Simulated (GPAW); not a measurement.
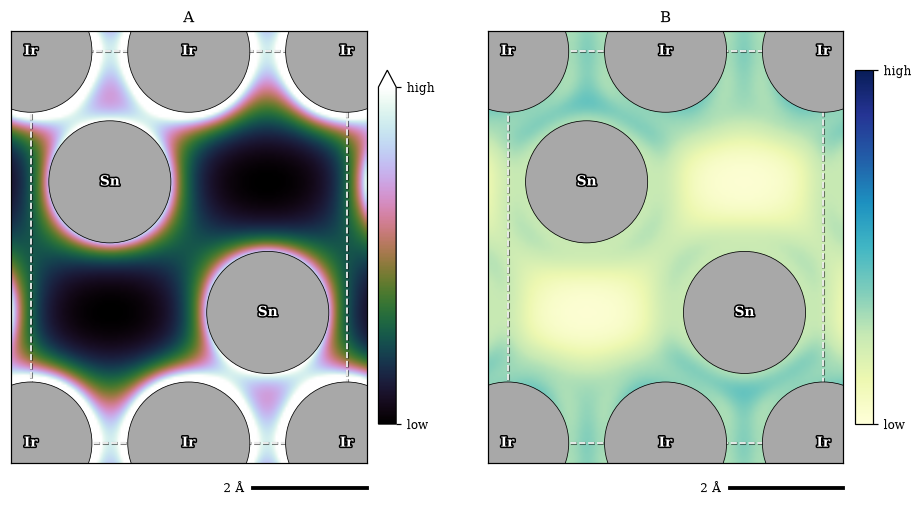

SnIr: 2 fields on the (110) plane of the conventional cell, with unlabelled colour scales. Grey discs cover the atomic cores.

Space group P6₃/mmc; computed pressure about 7 GPa in this cell.

Level of theory: Kohn-Sham DFT of a periodic cell, PBE, GPAW PAW data sets (gpaw-data 1.2.1) in GPAW 26.7.0.

**The panels show electron localisation function and valence pseudo-density in some order. Assign them.**

Panel A: valence pseudo-density. Panel B: electron localisation function. From the grid: Sn–Ir (2.69 Å): ρ is about 0.42 e/Å³ halfway; the ELF is about 0.35 at the midpoint. Ir–Ir (2.78 Å): the density is about 0.41 e/Å³ at the midpoint; the ELF is about 0.35 at the midpoint.

Timing: a run of the PBE single point behind this (4 atoms in its input) took 3.6 min of wall time on one thread of Intel Xeon at 2.5 GHz (Skylake/Cascade Lake). The host was shared, so the time is rough.
